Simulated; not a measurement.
## Geometry relaxation of In16P47S (part 1 of 5)

The run: geometry relaxation of In16P47S (defect cell, 64 atoms in the cell). Method and program: DFT PBE, scalar-relativistic, plane waves, PAW, spin-polarised.

The structure derives from an entry of the Crystallography Open Database.

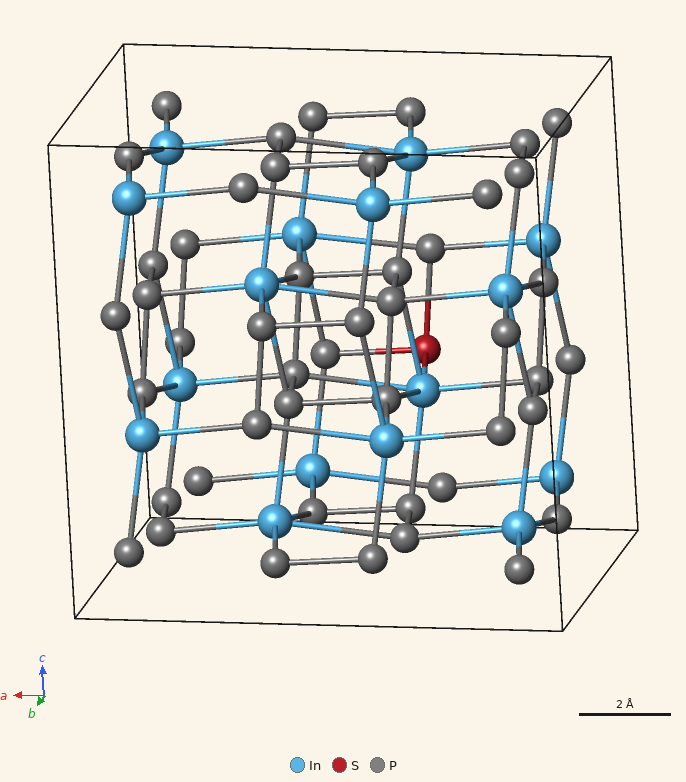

Figure 1. The starting structure (ball-and-stick view of the cell of the calculation, seen at an oblique angle). An atom can appear more than once, as a periodic image. Near neighbours in the periodic cell (some may lie outside the picture): In has 6 P at 2.59 to 2.93 Å; In has 5 P at 2.63 to 2.90 Å and 1 S at 2.67 to 2.85 Å; S has 2 In at 2.67 to 2.85 Å and 2 P at 2.28 Å; P has 2 In at 2.63 to 2.90 Å and 2 P at 2.15 to 2.24 Å; P has 2 In at 2.59 to 2.93 Å, 1 P at 2.15 to 2.24 Å and 1 S at 2.28 Å.

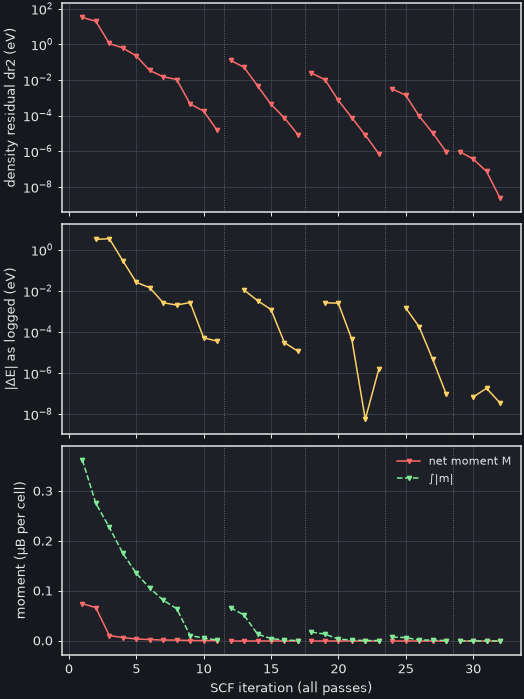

Figure 2. Convergence of the self-consistent field: density residual dr2, size of the energy change and magnetic moment against the SCF iteration. The dotted lines part the SCF passes of the relaxation: geometry steps, rejected trials and re-solves on a re-selected basis. The 5 passes take 4 to 11 iterations each, 32 in all. The net moment stays at 0.0 μB per cell, and ∫|m| falls to zero.

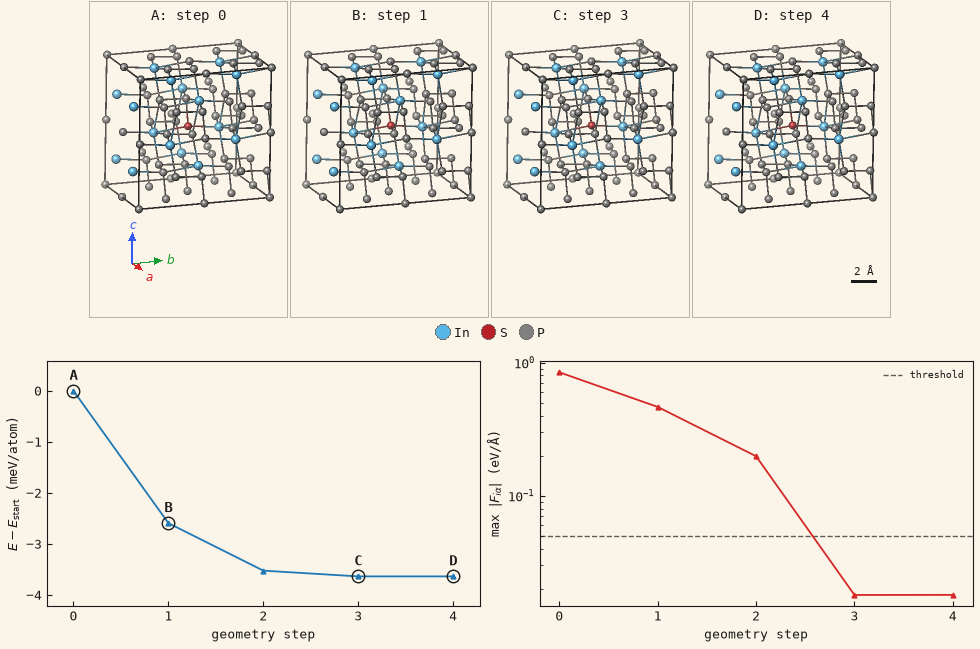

Figure 3. Frames of the relaxation (ball-and-stick view of the cell of the calculation (origin shifted), seen slightly off an axis) above the curves, on which the letters mark them (the first geometry is step 0 here and step 1 in the log).

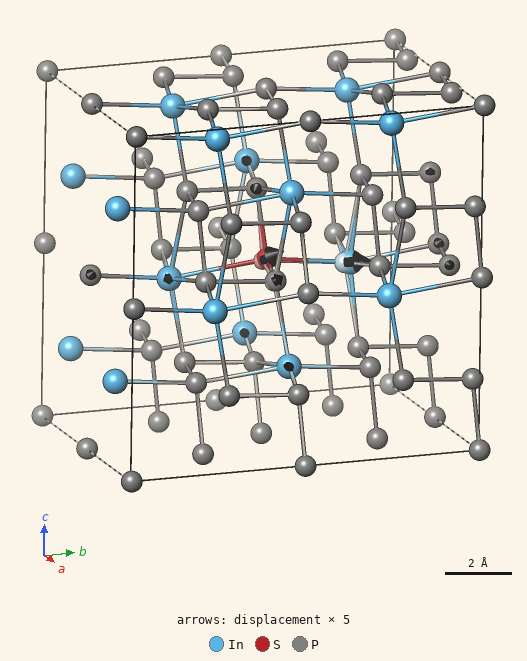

Figure 4. Start (faint) and end (solid) with the displacements as black arrows, magnified 5 times (ball-and-stick view of the cell of the calculation (origin shifted), seen slightly off an axis). The largest moves, 0.17 Å, are those of In9 and S17. Largest moves by element: S 0.17 Å, In 0.17 Å, P 0.07 Å. The lattice vectors keep their values. Among the contacts that change: In11–S17 2.847 → 3.039 Å, In9–P19 2.879 → 2.748 Å, In2–P50 2.587 → 2.672 Å, S17–P50 2.280 → 2.199 Å. Among the angles that change: S17–In9–P37 92.6° → 86.3°, S17–In9–P26 92.0° → 86.4°, P19–In9–P25 91.4° → 96.3°. The energy falls by 3.6 meV per atom in 4 geometry steps. The largest force component goes from 0.85 to 0.018 eV/Å. (Atoms are counted from 1 in the order of the input.)

The input and output of the run follow.

Input file:
```yaml
crystal:
  lattice:
    - [7.449, 4.300682, 6.59]
    - [-7.449, 4.300682, 6.59]
    - [0.0, -8.601364, 6.59]
  atoms:
    - { symbol: In, position: [0.13775, 0.13775, 0.13775] }
    - { symbol: In, position: [0.13775, 0.13775, 0.63775] }
    - { symbol: In, position: [0.13775, 0.63775, 0.13775] }
    - { symbol: In, position: [0.13775, 0.63775, 0.63775] }
    - { symbol: In, position: [0.63775, 0.13775, 0.13775] }
    - { symbol: In, position: [0.63775, 0.13775, 0.63775] }
    - { symbol: In, position: [0.63775, 0.63775, 0.13775] }
    - { symbol: In, position: [0.63775, 0.63775, 0.63775] }
    - { symbol: In, position: [0.3644596975, 0.3633693232, 0.3634491495], spin: 0.5 }
    - { symbol: In, position: [0.36225, 0.36225, 0.86225] }
    - { symbol: In, position: [0.3617473559, 0.8633355132, 0.3640028126] }
    - { symbol: In, position: [0.36225, 0.86225, 0.86225] }
    - { symbol: In, position: [0.86225, 0.36225, 0.36225] }
    - { symbol: In, position: [0.86225, 0.36225, 0.86225] }
    - { symbol: In, position: [0.86225, 0.86225, 0.36225] }
    - { symbol: In, position: [0.86225, 0.86225, 0.86225] }
    - { symbol: S, position: [0.3945771551, 0.1181800203, 0.3968367456], spin: 0.5 }
    - { symbol: P, position: [0.39815, 0.1207, 0.89815] }
    - { symbol: P, position: [0.39815, 0.6207, 0.39815] }
    - { symbol: P, position: [0.39815, 0.6207, 0.89815] }
    - { symbol: P, position: [0.89815, 0.1207, 0.39815] }
    - { symbol: P, position: [0.89815, 0.1207, 0.89815] }
    - { symbol: P, position: [0.89815, 0.6207, 0.39815] }
    - { symbol: P, position: [0.89815, 0.6207, 0.89815] }
    - { symbol: P, position: [0.39815, 0.39815, 0.1207] }
    - { symbol: P, position: [0.39815, 0.39815, 0.6207] }
    - { symbol: P, position: [0.39815, 0.89815, 0.1207] }
    - { symbol: P, position: [0.39815, 0.89815, 0.6207] }
    - { symbol: P, position: [0.89815, 0.39815, 0.1207] }
    - { symbol: P, position: [0.89815, 0.39815, 0.6207] }
    - { symbol: P, position: [0.89815, 0.89815, 0.1207] }
    - { symbol: P, position: [0.89815, 0.89815, 0.6207] }
    - { symbol: P, position: [0.1207, 0.39815, 0.39815] }
    - { symbol: P, position: [0.1207, 0.39815, 0.89815] }
    - { symbol: P, position: [0.1207, 0.89815, 0.39815] }
    - { symbol: P, position: [0.1207, 0.89815, 0.89815] }
    - { symbol: P, position: [0.6207, 0.39815, 0.39815] }
    - { symbol: P, position: [0.6207, 0.39815, 0.89815] }
    - { symbol: P, position: [0.6207, 0.89815, 0.39815] }
    - { symbol: P, position: [0.6207, 0.89815, 0.89815] }
    - { symbol: P, position: [0.10185, 0.3793, 0.10185] }
    - { symbol: P, position: [0.10185, 0.3793, 0.60185] }
    - { symbol: P, position: [0.10185, 0.8793, 0.10185] }
    - { symbol: P, position: [0.10185, 0.8793, 0.60185] }
    - { symbol: P, position: [0.60185, 0.3793, 0.10185] }
    - { symbol: P, position: [0.60185, 0.3793, 0.60185] }
    - { symbol: P, position: [0.60185, 0.8793, 0.10185] }
    - { symbol: P, position: [0.60185, 0.8793, 0.60185] }
    - { symbol: P, position: [0.3793, 0.10185, 0.10185] }
    - { symbol: P, position: [0.3755757568, 0.1053915491, 0.6076947859], spin: 0.5 }
    - { symbol: P, position: [0.3793, 0.60185, 0.10185] }
    - { symbol: P, position: [0.3793, 0.60185, 0.60185] }
    - { symbol: P, position: [0.8793, 0.10185, 0.10185] }
    - { symbol: P, position: [0.8793, 0.10185, 0.60185] }
    - { symbol: P, position: [0.8793, 0.60185, 0.10185] }
    - { symbol: P, position: [0.8793, 0.60185, 0.60185] }
    - { symbol: P, position: [0.10185, 0.10185, 0.3793] }
    - { symbol: P, position: [0.10185, 0.10185, 0.8793] }
    - { symbol: P, position: [0.10185, 0.60185, 0.3793] }
    - { symbol: P, position: [0.10185, 0.60185, 0.8793] }
    - { symbol: P, position: [0.6046742622, 0.0971395174, 0.3767936425], spin: 0.5 }
    - { symbol: P, position: [0.60185, 0.10185, 0.8793] }
    - { symbol: P, position: [0.60185, 0.60185, 0.3793] }
    - { symbol: P, position: [0.60185, 0.60185, 0.8793] }
magnetization:
  spin_polarized: true
basis:
  ecutwfc: 420
  fft_grid_basis: typed
kpoints:
  mp_grid: { grid: [3, 3, 3] }
hamiltonian:
  xc: pbe
  pseudopotentials: { kind: paw }
scf:
  occupations: { method: gaussian, width: 0.05 }
output:
  forces: true
  stress: false
  eigenvalues: false
  bader: false
  write_density: false
  volumetric_format: npy
  populations: true
relax:
  adjacent_minimum: "off"
  max_steps: 30
  f_tol: 0.05
```

Launch command:
```bash
dft run input.yaml --threads 8 --pin off --max-ram 16384MiB --backend cpu --events-out ev --progress --plain --runs-dir out
```

Log:
```
settings of this run that can trade accuracy for cost: output.eigenvalues: false. Do not mix this run's numbers with those of runs without the same settings; the input reference describes each key
Engine: dft, aarch64-unknown-linux-gnu
Pseudopotentials: kind: paw
Pseudopotential: In, paw, valence charge 13, recommended cutoff 420 eV (normal), In.paw
Pseudopotential: S, paw, valence charge 6, recommended cutoff 420 eV (normal), S.paw
Pseudopotential: P, paw, valence charge 5, recommended cutoff 420 eV (normal), P.paw
Functional definition: PBE
  parameter kappa = 0.804
  parameter beta = 0.06672455060314922
  exchange = pbe_x(kappa = kappa, mu = beta*pi^2/3)
  correlation = pbe_c(beta = beta)
Crystal: 64 atoms, lattice volume = 1266.695 Å³
Basis set: ecut = 420 eV, 24701 PW (Γ), exchange–correlation on 150×150×150 points (8 copies of the dense FFT grid, shifted against one another)
Bands: 290, of which v1, the nominal top of the filled ones, is band 225 counted from 1 (224 counted from 0)
Symmetry: 1 space group operations
Space group: P1 (ITA 1), of the structure as read, at distance tolerance 1.1e-4 Å
Magnetic group: BNS 1.1 (UNI 1), of the structure as read, at distance tolerance 1.1e-4 Å
k-points: 14 of 27 (time reversal used)
Non-local potential: In, projectors of the file, l = 0: 2, l = 1: 2, l = 2: 2, l = 3: 2
Non-local potential: S, projectors of the file, l = 0: 2, l = 1: 2, l = 2: 2
Non-local potential: P, projectors of the file, l = 0: 2, l = 1: 2, l = 2: 2
PAW form: soft (Blöchl's): semilocal exchange-correlation on the pseudo side does not see the compensation charge
PAW one-centre angular grid: In, 590 points (default); XC on 64 Gauss nodes
PAW one-centre angular grid: S, 110 points (default); XC on 64 Gauss nodes
PAW one-centre angular grid: P, 110 points (default); XC on 64 Gauss nodes
Initial density: superposition of atomic densities (chi_scale 0.1, normalization cell, long waves kept (reshape's long-wave potential 0.15 eV rms))
Starting moments: Σ|m| = 2 μB on 4 of 64 sites
Initial wavefunctions: pseudopotential atomic-orbital guess
Functional: x = pbe(κ = 0.804, μ = 0.2195149727645171), c = pbe(β = 0.06672455060314922)
```

Cost: the run behind this (64 atoms in its input) took 24 min on 8 threads of Arm Neoverse V1, with a peak memory of 14 GiB. The host was shared, so the time is rough. The program was a development build.
